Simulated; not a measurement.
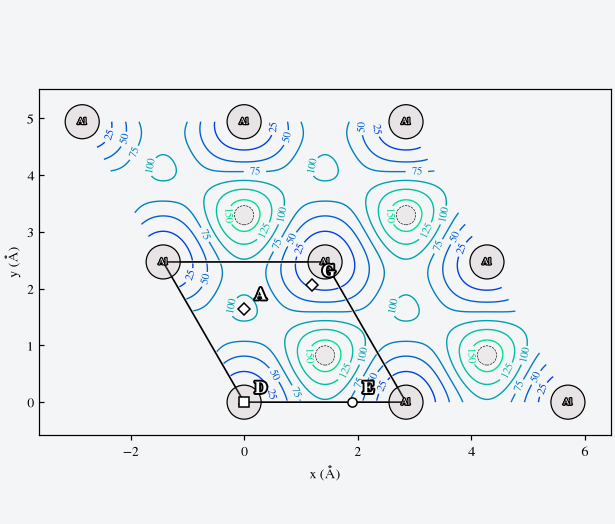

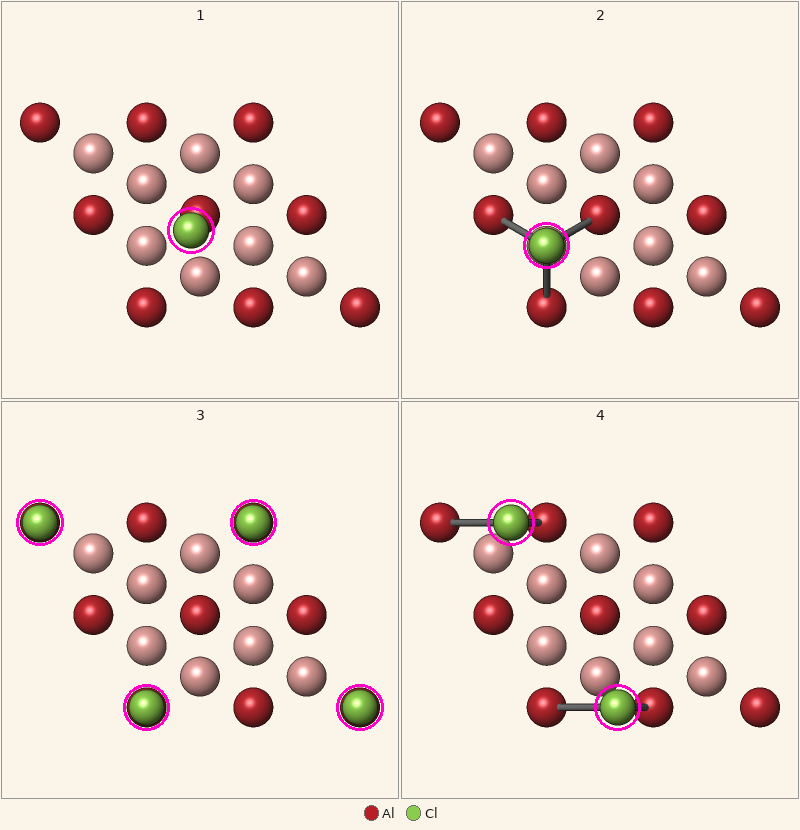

Cl on an Al(001) slab cut from the P6_3/mmc phase, its upper half relaxed before the scan (36 atoms of substrate and one adsorbate in a 2 × 2 cell). Cl is moved over the surface cell; relaxed at each place: the height of the adsorbate's atoms; substrate rigid; the origin of the map has the adsorbate above Al33. Places are given modulo a cell vector. The map is drawn in real space over the plane of the surface. The scan uses a 6 × 6 grid; 10 points were computed and 26 follow by symmetry. Places are given in fractions of the 1 × 1 surface cell. All energies are given in meV relative to the lowest grid point. All numbers below come from DFT PBE, scalar-relativistic, plane waves, PAW. Settings: cutoff 420 eV, k-mesh 6×6×1, gaussian smearing 0.1 eV, no spin polarisation.

The picture shows contour lines labelled in meV, labelled circles for the atoms of the top layer and small ones for the second layer, the outline of one cell of the 2 × 2 shown, lettered points. Between grid points the surface is interpolated. The numbered pictures are the structures at these points, in random order. Rings mark the moved atoms.

Question: Which structure belongs to which point?

Answer: A is structure 2: a threefold hollow over a third-layer Al atom, (2/6, 4/6) of the cell vectors, 105 meV; D is structure 3: the top site over a surface Al atom, (0/6, 0/6) of the cell vectors, 0 meV; E is structure 4: (4/6, 0/6) of the cell vectors [nearest 1 Al at 2.34 Å], 70 meV; G is structure 1: (5/6, 5/6) of the cell vectors [nearest 1 Al at 2.26 Å], 21 meV.

PAW datasets: the set soft_1.

Run time: the run behind this (37 atoms in its input) took 6.9 min of wall time on 4 threads of AMD EPYC 9R45 (Zen 5). Command: `dft run input.yaml --threads 4 --pin off --max-ram 12288MiB --backend cpu --events-out ev --progress --plain --runs-dir out`. The host was shared, so the time is rough. The program was a development build.
